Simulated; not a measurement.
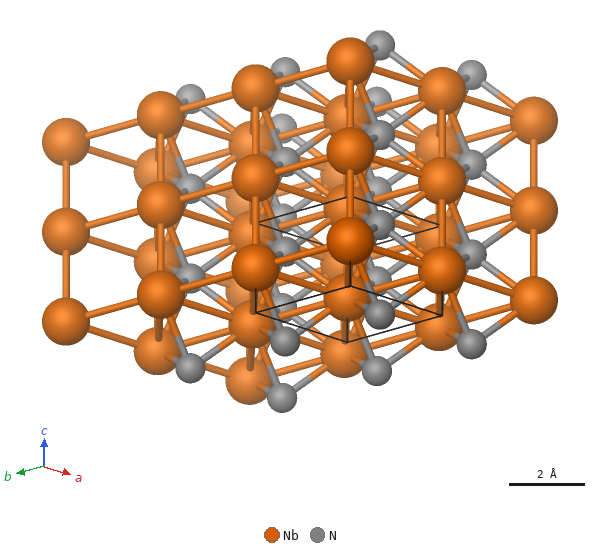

Fig. 1: The structure as given in the input (ball-and-stick view of the cell of the calculation, repeated 2 × 3 × 3, seen at an oblique angle). Near neighbours in the crystal (not all of them lie inside the picture): Nb has 6 N at 2.19 Å and 8 Nb at 2.83 to 2.89 Å; N has 6 Nb at 2.19 Å.

**NbN: single-point calculation**

The run: single-point calculation of NbN (P-6m2, 2 atoms in the cell). Method and program: DFT, r2SCAN, plane waves, PAW.

The structure derives from an entry of the Crystallography Open Database. The run did not end well.

The program's output
```
settings of this run that can trade accuracy for cost: accuracy: low. Do not mix this run's numbers with those of runs without the same settings; the input reference describes each key
Engine: dft, x86_64-unknown-linux-gnu
Pseudopotentials: kind: paw
Pseudopotential: Nb, paw, valence charge 13, recommended cutoff 500 eV (meta_gga), Nb.paw
Pseudopotential: N, paw, valence charge 5, recommended cutoff 500 eV (meta_gga), N.paw
Functional definition: r2SCAN
  parameter k0 = 0.174
  parameter k1 = 0.065
  parameter a1 = 4.9479
  exchange = r2scan_x(k0 = k0, k1 = k1, a1 = a1)
  correlation = r2scan_c
Crystal: 2 atoms, lattice volume = 20.418 Å³
Basis set: ecut = 500 eV, 527 PW (Γ), exchange–correlation on 72×72×72 points (27 copies of the dense FFT grid, shifted against one another)
Bands: 14, of which v1, the nominal top of the filled ones, is band 9 counted from 1 (8 counted from 0)
Symmetry: 12 space group operations
Space group: P-6m2 (ITA 187), of the structure as read, at distance tolerance 2.7e-5 Å
Magnetic group: BNS 187.209 (UNI 1439), of the structure as read, at distance tolerance 2.7e-5 Å
k-points: 296 of 4536 (time reversal used)
Non-local potential: Nb, projectors of the file, l = 0: 3, l = 1: 2, l = 2: 2, l = 3: 1
Non-local potential: N, projectors of the file, l = 0: 2, l = 1: 2, l = 2: 1
PAW form: soft (Blöchl's): semilocal exchange-correlation on the pseudo side does not see the compensation charge
PAW frozen core: Nb, regenerated for the run's functional (the file was generated under x = pbe(κ = 0.804, μ = 0.2195149727645171), c = pbe(β = 0.06672455060314922))
PAW frozen core: N, regenerated for the run's functional (the file was generated under x = pbe(κ = 0.804, μ = 0.2195149727645171), c = pbe(β = 0.06672455060314922))
PAW one-centre angular grid: Nb, 590 points (default); XC on 160 Gauss nodes
PAW one-centre angular grid: N, 302 points (default); XC on 160 Gauss nodes
Initial density: superposition of atomic densities (chi_scale 0.1, normalization cell, long waves kept (reshape's long-wave potential 0.00 eV rms))
Starting moments: Σ|m| = 0.4 μB on 2 of 2 sites
Initial wavefunctions: pseudopotential atomic-orbital guess
Functional: x = r2scan, c = r2scan; τ floored in thin density (d = 2e-4 eV/Å³)
iter 1 solved again at ethr=1.79e-3 eV; its pass at ethr=3.10e-3 eV (dr2=3.22e-1 eV) is discarded
SCF iter   1: F=—  HF=-4948.635746 eV  |F-HF|=—  |Δ(HF+E_count)|=         —  Δρ=3.54e-2 (↑3.54e-2 ↓2.82e-2)  dr2=4.77e-1  dr2_τ=1.95e-2  dr2_m=2.75e-2  M=0.029 μB ∫|m|=0.039 μB  β_m=0.11  ethr=1.79e-3  ⟨swp⟩=3.4  Hψ=65674  notcnv=0
Mixer restart at iter 1: flushing history
preconditioner: auto → Kerker (q_TF=auto, 2.672 Å⁻¹)  [metal: Δε(μ)=0.011 eV  Ē_g=12.691 eV  σ=0.100 eV  W_gap=0.06  n_scr=8 (ndim 2)  ℏωp=26.0 eV  f_vac=0.000  D(μ)=0.19/eV (n_scr^D=0)]
spin=Collinear: Kerker preconditioning applied to the charge; magnetization (m = ρ↑ − ρ↓) channel mixes plain (no charge-response kernel on spin).
SCF iter   2: F=—  HF=-4947.809823 eV  |F-HF|=—  |Δ(HF+E_count)|=   8.26e-1  Δρ=2.86e-2 (↑2.86e-2 ↓2.44e-2)  dr2=2.81e-1  dr2_τ=4.41e-3  dr2_m=2.31e-2  M=0.027 μB ∫|m|=0.029 μB  β_m=0.11  ethr=1.79e-3  ⟨swp⟩=3.6  Hψ=22291  notcnv=0  defer=266  κ⁻¹=1.0e0(r=1)
SCF iter   3: F=—  HF=-4948.732307 eV  |F-HF|=—  |Δ(HF+E_count)|=         —  Δρ=2.53e-2 (↑2.53e-2 ↓2.39e-2)  dr2=2.80e-1  dr2_τ=3.59e-3  dr2_m=1.96e-2  M=0.005 μB ∫|m|=0.015 μB  β_m=1.00  ethr=1.56e-3  ⟨swp⟩=1.0  Hψ=12706  notcnv=0  defer=270
Mixer restart at iter 3: flushing history
SCF iter   4: F=—  HF=-4950.893171 eV  |F-HF|=—  |Δ(HF+E_count)|=    2.16e0  Δρ=2.05e-2 (↑2.05e-2 ↓2.03e-2)  dr2=4.18e-1  dr2_τ=5.88e-3  dr2_m=2.68e-5  M=0.001 μB ∫|m|=0.003 μB  β_m=0.13  ethr=2.78e-4  ⟨swp⟩=2.3  Hψ=16195  notcnv=0  defer=550
SCF iter   5: F=—  HF=-4950.922712 eV  |F-HF|=—  |Δ(HF+E_count)|=   2.95e-2  Δρ=1.89e-2 (↑1.89e-2 ↓1.86e-2)  dr2=3.54e-1  dr2_τ=6.89e-4  dr2_m=2.10e-5  M=0.001 μB ∫|m|=0.003 μB  β_m=0.16  ethr=2.78e-4  ⟨swp⟩=1.0  Hψ=12827  notcnv=0  defer=547  κ⁻¹=1.0e0(r=1)
SCF iter   6: F=—  HF=-4951.022537 eV  |F-HF|=—  |Δ(HF+E_count)|=   9.98e-2  Δρ=1.04e-2 (↑1.04e-2 ↓1.03e-2)  dr2=1.02e-1  dr2_τ=3.01e-4  dr2_m=2.41e-6  M=0.000 μB ∫|m|=0.001 μB  β_m=0.13  ethr=2.78e-4  ⟨swp⟩=2.7  Hψ=15407  notcnv=0  defer=554  κ⁻¹=6.3e-2(r=2)
SCF iter   7: F=—  HF=-4950.988928 eV  |F-HF|=—  |Δ(HF+E_count)|=   3.36e-2  Δρ=7.00e-3 (↑6.85e-3 ↓7.00e-3)  dr2=1.67e-2  dr2_τ=3.52e-4  dr2_m=2.08e-6  M=-0.000 μB ∫|m|=0.001 μB  β_m=0.10  ethr=2.78e-4  ⟨swp⟩=2.1  Hψ=18282  notcnv=0  defer=556  κ⁻¹=5.6e-4(r=2)
SCF iter   8: F=—  HF=-4951.016093 eV  |F-HF|=—  |Δ(HF+E_count)|=   2.72e-2  Δρ=1.53e-3 (↑1.53e-3 ↓1.47e-3)  dr2=8.44e-4  dr2_τ=2.48e-5  dr2_m=3.45e-7  M=0.000 μB ∫|m|=0.000 μB  β_m=0.12  ethr=9.29e-5  ⟨swp⟩=2.0  Hψ=13852  notcnv=0  defer=556  κ⁻¹=1.3e-1(r=2)
SCF iter   9: F=—  HF=-4951.016763 eV  |F-HF|=—  |Δ(HF+E_count)|=   6.70e-4  Δρ=7.59e-4 (↑7.59e-4 ↓7.35e-4)  dr2=1.71e-4  dr2_τ=8.81e-6  dr2_m=5.50e-7  M=0.000 μB ∫|m|=0.000 μB  β_m=0.13  ethr=4.69e-6  ⟨swp⟩=2.1  Hψ=12975  notcnv=0  defer=556  κ⁻¹=1.5e-2(r=2)
SCF iter  10: F=—  HF=-4951.016768 eV  |F-HF|=—  |Δ(HF+E_count)|=   4.25e-6  Δρ=6.78e-4 (↑6.78e-4 ↓6.58e-4)  dr2=1.40e-4  dr2_τ=7.11e-6  dr2_m=4.18e-7  M=0.000 μB ∫|m|=0.000 μB  β_m=0.13  ethr=9.50e-7  ⟨swp⟩=1.0  Hψ=8288  notcnv=0  defer=556  κ⁻¹=5.5e-3(r=2)
SCF iter  11: F=—  HF=-4951.016713 eV  |F-HF|=—  |Δ(HF+E_count)|=   5.45e-5  Δρ=4.39e-4 (↑4.39e-4 ↓4.25e-4)  dr2=7.73e-5  dr2_τ=2.57e-6  dr2_m=5.28e-8  M=0.000 μB ∫|m|=0.000 μB  β_m=0.13  ethr=7.80e-7  ⟨swp⟩=2.0  Hψ=10732  notcnv=0  defer=556  κ⁻¹=1.7e-2(r=2)
SCF iter  12: F=—  HF=-4951.016694 eV  |F-HF|=—  |Δ(HF+E_count)|=   1.89e-5  Δρ=4.06e-4 (↑4.06e-4 ↓3.95e-4)  dr2=6.11e-5  dr2_τ=2.08e-6  dr2_m=1.95e-8  M=0.000 μB ∫|m|=0.000 μB  β_m=0.14  ethr=4.29e-7  ⟨swp⟩=1.0  Hψ=8288  notcnv=0  defer=556  κ⁻¹=5.6e-2(r=2)
SCF iter  13: F=—  HF=-4951.016693 eV  |F-HF|=—  |Δ(HF+E_count)|=   1.03e-6  Δρ=3.67e-4 (↑3.67e-4 ↓3.61e-4)  dr2=4.18e-5  dr2_τ=1.49e-6  dr2_m=2.85e-9  M=0.000 μB ∫|m|=0.000 μB  β_m=0.13  ethr=3.39e-7  ⟨swp⟩=1.0  Hψ=8288  notcnv=0  defer=556  κ⁻¹=3.8e-2(r=2)
SCF iter  14: F=—  HF=-4951.016725 eV  |F-HF|=—  |Δ(HF+E_count)|=   3.17e-5  Δρ=3.20e-4 (↑3.20e-4 ↓3.09e-4)  dr2=3.01e-5  dr2_τ=1.32e-6  dr2_m=1.18e-8  M=0.000 μB ∫|m|=0.000 μB  β_m=0.13  ethr=2.32e-7  ⟨swp⟩=1.5  Hψ=9270  notcnv=0  defer=556  κ⁻¹=2.7e-1(r=2)
SCF iter  15: F=—  HF=-4951.016744 eV  |F-HF|=—  |Δ(HF+E_count)|=   1.90e-5  Δρ=2.83e-4 (↑2.83e-4 ↓2.70e-4)  dr2=2.37e-5  dr2_τ=1.10e-6  dr2_m=2.31e-8  M=0.000 μB ∫|m|=0.000 μB  β_m=0.13  ethr=1.67e-7  ⟨swp⟩=1.0  Hψ=8290  notcnv=0  defer=556  κ⁻¹=5.7e-2(r=2)
SCF iter  16: F=—  HF=-4951.016764 eV  |F-HF|=—  |Δ(HF+E_count)|=   1.98e-5  Δρ=2.11e-4 (↑2.11e-4 ↓2.04e-4)  dr2=1.36e-5  dr2_τ=6.91e-7  dr2_m=3.24e-8  M=0.000 μB ∫|m|=0.000 μB  β_m=0.13  ethr=1.32e-7  ⟨swp⟩=1.0  Hψ=8288  notcnv=0  defer=556  κ⁻¹=1.6e-1(r=2)
SCF iter  17: F=—  HF=-4951.016766 eV  |F-HF|=—  |Δ(HF+E_count)|=   2.24e-6  Δρ=1.82e-4 (↑1.82e-4 ↓1.78e-4)  dr2=1.10e-5  dr2_τ=5.28e-7  dr2_m=2.33e-8  M=0.000 μB ∫|m|=0.000 μB  β_m=0.13  ethr=7.54e-8  ⟨swp⟩=1.0  Hψ=8288  notcnv=0  defer=556  κ⁻¹=5.1e-2(r=2)
SCF iter  18: F=—  HF=-4951.016765 eV  |F-HF|=—  |Δ(HF+E_count)|=   1.05e-6  Δρ=1.29e-4 (↑1.29e-4 ↓1.27e-4)  dr2=7.13e-6  dr2_τ=2.46e-7  dr2_m=4.58e-9  M=0.000 μB ∫|m|=0.000 μB  β_m=0.15  ethr=6.08e-8  ⟨swp⟩=2.7  Hψ=10860  notcnv=0  defer=556  κ⁻¹=8.1e-2(r=2)
SCF iter  19: F=—  HF=-4951.016763 eV  |F-HF|=—  |Δ(HF+E_count)|=   2.06e-6  Δρ=1.16e-4 (↑1.16e-4 ↓1.15e-4)  dr2=5.71e-6  dr2_τ=1.72e-7  dr2_m=7.65e-10  M=0.000 μB ∫|m|=0.000 μB  β_m=0.15  ethr=3.96e-8  ⟨swp⟩=1.5  Hψ=8568  notcnv=0  defer=556  κ⁻¹=9.9e-2(r=2)
SCF iter  20: F=—  HF=-4951.016762 eV  |F-HF|=—  |Δ(HF+E_count)|=   8.43e-7  Δρ=1.10e-4 (↑1.10e-4 ↓1.10e-4)  dr2=4.15e-6  dr2_τ=1.41e-7  dr2_m=1.64e-10  M=0.000 μB ∫|m|=0.000 μB  β_m=0.13  ethr=3.17e-8  ⟨swp⟩=1.0  Hψ=8288  notcnv=0  defer=556  κ⁻¹=2.7e-1(r=2)
SCF iter  21: F=—  HF=-4951.016763 eV  |F-HF|=—  |Δ(HF+E_count)|=   1.07e-6  Δρ=1.02e-4 (↑1.02e-4 ↓1.01e-4)  dr2=3.26e-6  dr2_τ=1.30e-7  dr2_m=2.80e-10  M=0.000 μB ∫|m|=0.000 μB  β_m=0.13  ethr=2.30e-8  ⟨swp⟩=1.0  Hψ=8288  notcnv=0  defer=556  κ⁻¹=8.5e-2(r=2)
SCF iter  22: F=—  HF=-4951.016766 eV  |F-HF|=—  |Δ(HF+E_count)|=   2.72e-6  Δρ=8.55e-5 (↑8.55e-5 ↓8.23e-5)  dr2=2.25e-6  dr2_τ=1.06e-7  dr2_m=2.19e-9  M=0.000 μB ∫|m|=0.000 μB  β_m=0.13  ethr=1.81e-8  ⟨swp⟩=2.1  Hψ=10006  notcnv=0  defer=556  κ⁻¹=1.7e-1(r=2)
SCF iter  23: F=—  HF=-4951.016767 eV  |F-HF|=—  |Δ(HF+E_count)|=   8.05e-7  Δρ=7.68e-5 (↑7.68e-5 ↓7.41e-5)  dr2=1.83e-6  dr2_τ=8.99e-8  dr2_m=2.68e-9  M=0.000 μB ∫|m|=0.000 μB  β_m=0.13  ethr=1.25e-8  ⟨swp⟩=1.0  Hψ=8288  notcnv=0  defer=556  κ⁻¹=8.3e-2(r=2)
SCF iter  24: F=—  HF=-4951.016767 eV  |F-HF|=—  |Δ(HF+E_count)|=   8.42e-7  Δρ=5.77e-5 (↑5.77e-5 ↓5.70e-5)  dr2=1.22e-6  dr2_τ=5.24e-8  dr2_m=1.89e-9  M=0.000 μB ∫|m|=0.000 μB  β_m=0.13  ethr=1.02e-8  ⟨swp⟩=1.0  Hψ=8288  notcnv=0  defer=556  κ⁻¹=6.2e-2(r=2)
SCF iter  25: F=—  HF=-4951.016768 eV  |F-HF|=—  |Δ(HF+E_count)|=   5.08e-8  Δρ=4.59e-5 (↑4.59e-5 ↓4.57e-5)  dr2=9.37e-7  dr2_τ=3.28e-8  dr2_m=6.68e-10  M=0.000 μB ∫|m|=0.000 μB  β_m=0.17  ethr=6.80e-9  ⟨swp⟩=1.5  Hψ=8613  notcnv=0  defer=556  κ⁻¹=1.6e-1(r=2)
SCF iter  26: F=—  HF=-4951.016767 eV  |F-HF|=—  |Δ(HF+E_count)|=   1.03e-7  Δρ=3.84e-5 (↑3.81e-5 ↓3.84e-5)  dr2=7.08e-7  dr2_τ=1.95e-8  dr2_m=1.10e-10  M=0.000 μB ∫|m|=0.000 μB  β_m=0.10  ethr=5.21e-9  ⟨swp⟩=2.0  Hψ=8878  notcnv=0  defer=556  κ⁻¹=1.1e-1(r=2)
SCF iter  27: F=—  HF=-4951.016767 eV  |F-HF|=—  |Δ(HF+E_count)|=   1.51e-7  Δρ=3.67e-5 (↑3.61e-5 ↓3.67e-5)  dr2=5.08e-7  dr2_τ=1.51e-8  dr2_m=4.57e-11  M=0.000 μB ∫|m|=0.000 μB  β_m=0.18  ethr=3.93e-9  ⟨swp⟩=1.0  Hψ=8288  notcnv=0  defer=556  κ⁻¹=2.6e-1(r=2)
SCF iter  28: F=—  HF=-4951.016767 eV  |F-HF|=—  |Δ(HF+E_count)|=   4.53e-8  Δρ=3.43e-5 (↑3.41e-5 ↓3.43e-5)  dr2=4.13e-7  dr2_τ=1.35e-8  dr2_m=1.62e-11  M=0.000 μB ∫|m|=0.000 μB  β_m=0.12  ethr=2.82e-9  ⟨swp⟩=1.0  Hψ=8288  notcnv=0  defer=556  κ⁻¹=7.9e-2(r=2)
SCF iter  29: F=—  HF=-4951.016768 eV  |F-HF|=—  |Δ(HF+E_count)|=   2.64e-7  Δρ=2.84e-5 (↑2.84e-5 ↓2.76e-5)  dr2=2.76e-7  dr2_τ=1.09e-8  dr2_m=1.53e-10  M=0.000 μB ∫|m|=0.000 μB  β_m=0.12  ethr=2.29e-9  ⟨swp⟩=2.0  Hψ=9425  notcnv=0  defer=556  κ⁻¹=1.2e-1(r=2)
SCF iter  30: F=—  HF=-4951.016768 eV  |F-HF|=—  |Δ(HF+E_count)|=   9.84e-8  Δρ=2.57e-5 (↑2.57e-5 ↓2.49e-5)  dr2=2.29e-7  dr2_τ=9.62e-9  dr2_m=2.36e-10  M=0.000 μB ∫|m|=0.000 μB  β_m=0.13  ethr=1.53e-9  ⟨swp⟩=1.0  Hψ=8288  notcnv=0  defer=556  κ⁻¹=7.3e-2(r=2)
SCF iter  31: F=—  HF=-4951.016768 eV  |F-HF|=—  |Δ(HF+E_count)|=   9.94e-8  Δρ=2.02e-5 (↑2.02e-5 ↓2.00e-5)  dr2=1.59e-7  dr2_τ=6.17e-9  dr2_m=2.26e-10  M=0.000 μB ∫|m|=0.000 μB  β_m=0.14  ethr=1.27e-9  ⟨swp⟩=1.0  Hψ=8288  notcnv=0  defer=556  κ⁻¹=6.9e-2(r=2)
SCF iter  32: F=—  HF=-4951.016768 eV  |F-HF|=—  |Δ(HF+E_count)|=   1.40e-8  Δρ=1.61e-5 (↑1.61e-5 ↓1.61e-5)  dr2=1.22e-7  dr2_τ=3.92e-9  dr2_m=8.54e-11  M=0.000 μB ∫|m|=0.000 μB  β_m=0.20  ethr=8.85e-10  ⟨swp⟩=1.1  Hψ=8341  notcnv=0  defer=556  κ⁻¹=1.8e-1(r=2)
SCF iter  33: F=—  HF=-4951.016768 eV  |F-HF|=—  |Δ(HF+E_count)|=   5.70e-9  Δρ=1.39e-5 (↑1.38e-5 ↓1.39e-5)  dr2=1.12e-7  dr2_τ=2.54e-9  dr2_m=1.20e-11  M=0.000 μB ∫|m|=0.000 μB  β_m=0.12  ethr=6.80e-10  ⟨swp⟩=1.9  Hψ=8834  notcnv=0  defer=556  κ⁻¹=1.2e-1(r=2)
```

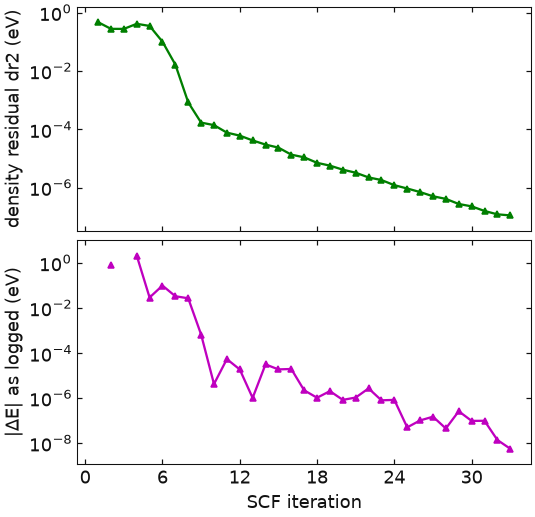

Fig. 2: Convergence of the self-consistent field: density residual dr2 and size of the energy change against the SCF iteration. The run ended after 33 iterations.

```
Error: SIGTERM received: cancelled by the caller after 33 completed SCF iterations
```

This output came from the following input.

Input
```yaml
crystal:
  lattice:
    - [2.8885276213, 0.0, 0.0]
    - [-1.4442638107, 2.5015382996, 0.0]
    - [0.0, 0.0, 2.8257681494]
  atoms:
    - { symbol: Nb, position: [0.0, 0.0, 0.5], spin: 0.2 }
    - { symbol: "N", position: [0.6666666667, 0.3333333333, 0.0], spin: 0.2 }
basis:
  ecutwfc: 500
kpoints:
  mp_grid: { grid: [18, 18, 14] }
hamiltonian:
  xc: r2scan
scf:
  occupations: { method: gaussian, width: 0.1 }
  mixing: { algorithm: broyden, beta: 0.1, ndim: 2 }
output:
  forces: true
  eigenvalues: true
  stress: true
magnetization:
  spin_polarized: true
accuracy: low
```

Run as:
```bash
dft run input.yaml --threads 1 --pin off --max-ram 2560MiB --backend cpu --events-out ev --progress --plain --runs-dir out
```

Outcome

- outcome: stopped at the time limit
- space group (tolerance 0.01 Å): P-6m2 (187)
- hardware: 1 thread of Intel Xeon (Sapphire Rapids), 10 GiB of memory available, shared host
- wall time: 79 s
- peak memory: 0.54 GiB

Diagnosis

Settings chosen away from the usual ones: scf.mixing.algorithm set to broyden; scf.mixing.beta set to 0.1; scf.mixing.ndim set to 2; magnetization set to {"spin_polarized": true}; accuracy set to low. The run was cut off by its time limit, so the output is incomplete. The input asks for low accuracy.
